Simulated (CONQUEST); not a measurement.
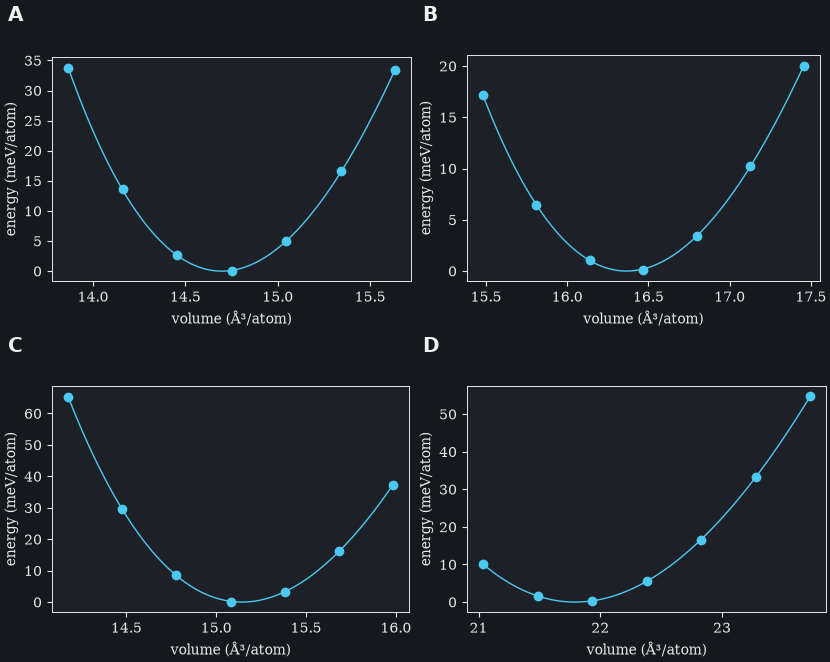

Each panel shows the energy against volume for one of these solids: CdO, P6_3mc (No. 186); Hf, P6_3/mmc (No. 194); Pd, Fm-3m (No. 225); Pt, Fm-3m (No. 225).

Calculation (CONQUEST 1.3): DFT in numerical atomic orbitals with pseudopotentials, no spin polarisation; energies at scaled volumes of the given cell, shape and fractions fixed, counted from the fit's minimum, third-order Birch-Murnaghan fit. Level: PBEsol.

Which panel belongs to which solid?

Answer. A is Pd (energy from 0.02 meV/atom to 33.75 meV/atom, V0 14.7 Å³/atom, B0 204 GPa); B is CdO (energy from 0.10 meV/atom to 20.04 meV/atom, V0 16.36 Å³/atom, B0 102 GPa); C is Pt (energy from 0.12 meV/atom to 65.38 meV/atom, V0 15.14 Å³/atom, B0 290 GPa); D is Hf (energy from 0.33 meV/atom to 54.69 meV/atom, V0 21.79 Å³/atom, B0 117 GPa).

For CdO, limits of the calculation: the atomic fractions, and in a volume scan the shape, are frozen while scaling, which makes layered, chain and framework solids too stiff.

For Hf, limits of the calculation: the atomic fractions, and in a volume scan the shape, are frozen while scaling, which makes layered, chain and framework solids too stiff.

For Pt, limits of the calculation: spin-orbit coupling left out, heavy elements.

Run times: 4 timed runs behind this (PBEsol equation of state) took 6.2 to 9.8 min of wall time each, on one thread of Intel Xeon 6975P-C (Granite Rapids) or Intel Xeon Platinum 8488C (Sapphire Rapids). The hosts were shared with other jobs.
